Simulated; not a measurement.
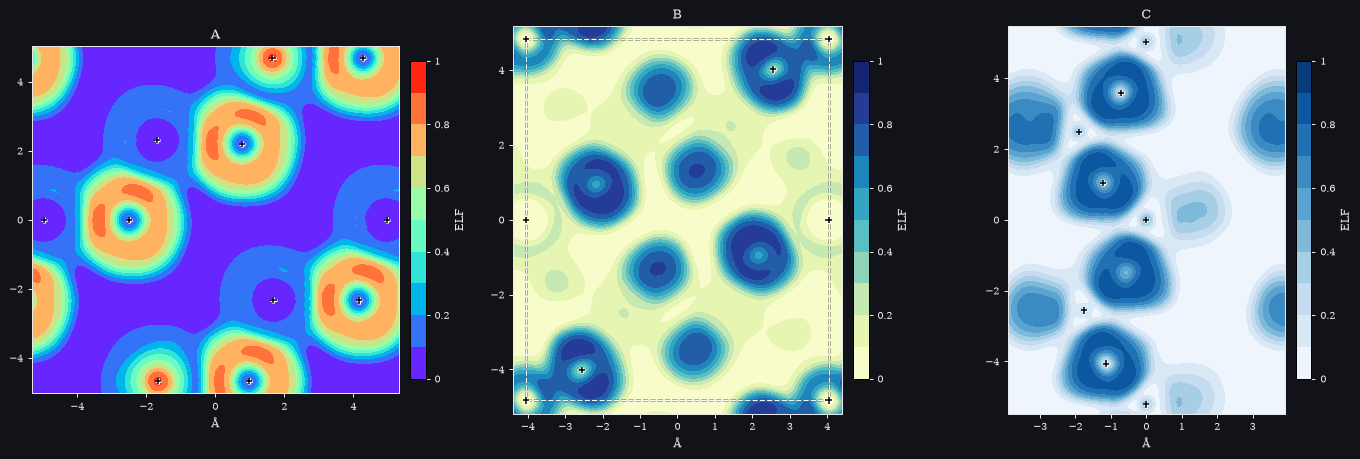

The electron localisation function of 3 systems, each on a plane through atoms (crosses mark nuclei in the plane).

All numbers below come from an electronic-structure code, DFT PBE, scalar-relativistic, plane waves, PAW.

System 1: Si$_{7}$O$_{16}$ (cell charge −1, with a compensating background) (cell with a defect), the (011̄) plane of the calculation cell. Spin-polarised.

```cif
data_structure
_symmetry_space_group_name_H-M 'P 1'
_symmetry_Int_Tables_number 1
_cell_length_a 7.1083
_cell_length_b 7.1083
_cell_length_c 7.3717
_cell_angle_alpha 90.000
_cell_angle_beta 90.000
_cell_angle_gamma 90.000
_cell_volume 372.47
loop_
_atom_site_label
_atom_site_type_symbol
_atom_site_fract_x
_atom_site_fract_y
_atom_site_fract_z
_atom_site_occupancy
Si1 Si 0.99997 0.99960 0.01668 1
Si2 Si 0.99907 0.49946 0.49935 1
Si3 Si 0.49926 0.49960 0.98251 1
Si4 Si 0.73137 0.25250 0.25001 1
Si5 Si 0.24590 0.23218 0.74895 1
Si6 Si 0.26678 0.74586 0.24952 1
Si7 Si 0.75377 0.76733 0.75000 1
O1 O 0.53328 0.19786 0.34736 1
O2 O 0.07728 0.17283 0.89203 1
O3 O 0.09822 0.65923 0.37472 1
O4 O 0.57850 0.67179 0.85977 1
O5 O 0.67190 0.42159 0.10753 1
O6 O 0.15954 0.40011 0.62294 1
O7 O 0.17241 0.92215 0.14027 1
O8 O 0.70065 0.96610 0.65319 1
O9 O 0.82739 0.07803 0.13941 1
O10 O 0.29980 0.03436 0.65075 1
O11 O 0.32547 0.57736 0.10616 1
O12 O 0.83946 0.59989 0.62298 1
O13 O 0.89872 0.33879 0.37673 1
O14 O 0.42110 0.32750 0.85899 1
O15 O 0.46476 0.79885 0.34800 1
O16 O 0.92289 0.82538 0.89314 1
```

System 2: Sn$_{7}$CO$_{16}$ (cell with a defect), the (110) plane of the calculation cell. 

System 3: Zn$_{15}$CdSe$_{16}$ (cell with a defect), the (11̄0) plane of the calculation cell. 

```
CELL_PARAMETERS angstrom
5.73176 -5.73176 5.73176
-5.73176 5.73176 5.73176
-5.73176 -5.73176 -5.73176
ATOMIC_POSITIONS crystal
Cd 0.25000 0.75000 0.00000
Zn 0.50240 0.75000 0.74776
Zn 0.75000 0.75000 0.50000
Zn 0.99776 0.00240 0.00000
Zn 0.25000 0.00240 0.74776
Zn 0.99776 0.75000 0.25240
Zn 0.75000 0.25000 0.00000
Zn 0.50224 0.00224 0.50464
Zn 0.75464 0.00224 0.25224
Zn 0.99760 0.24536 0.74760
Zn 0.50240 0.49776 0.00000
Zn 0.25000 0.25000 0.50000
Zn 0.74536 0.49760 0.74760
Zn 0.50224 0.25464 0.25224
Zn 0.99760 0.49760 0.49536
Zn 0.25000 0.49776 0.25240
Se 0.25000 0.01484 0.00000
Se 0.50056 0.00056 0.75225
Se 0.74831 0.99775 0.49831
Se 0.99944 0.25169 0.00000
Se 0.25000 0.25169 0.74944
Se 0.00225 0.00056 0.25056
Se 0.75169 0.49944 0.00000
Se 0.49775 0.24831 0.49831
Se 0.74831 0.24831 0.24775
Se 0.98516 0.48516 0.73516
Se 0.51484 0.75000 0.00000
Se 0.25000 0.49944 0.50169
Se 0.75169 0.75000 0.74944
Se 0.50056 0.50225 0.25056
Se 0.99944 0.75000 0.50169
Se 0.25000 0.75000 0.26484
```

Q: Which map belongs to which system?

A: Panel A is system 3, Zn$_{15}$CdSe$_{16}$: the plane holds Cd, Zn and Se. Zn–Se (2.47 Å): the ELF is about 0.60 at the midpoint. Panel B is system 2, Sn$_{7}$CO$_{16}$: the plane holds C, Sn and O. C–O (1.70 Å): the ELF peaks at about 0.80 between the atoms. Panel C is system 1, Si$_{7}$O$_{16}$: the plane holds Si and O. Si–O (1.62 Å): the ELF peaks at about 0.85 between the atoms (a polar covalent bond).

Cost: 3 timed runs behind this (PBE relaxation; inputs of 23 to 32 atoms) needed 28 s to 1.9 min of wall time each, on 8 threads of Arm Neoverse V1 or Arm Neoverse V2. Launch command: `dft run input.yaml --threads 8 --pin off --max-ram 16384MiB --backend cpu --events-out ev --progress --plain --runs-dir out`. The hosts were shared, and the program was a development build.
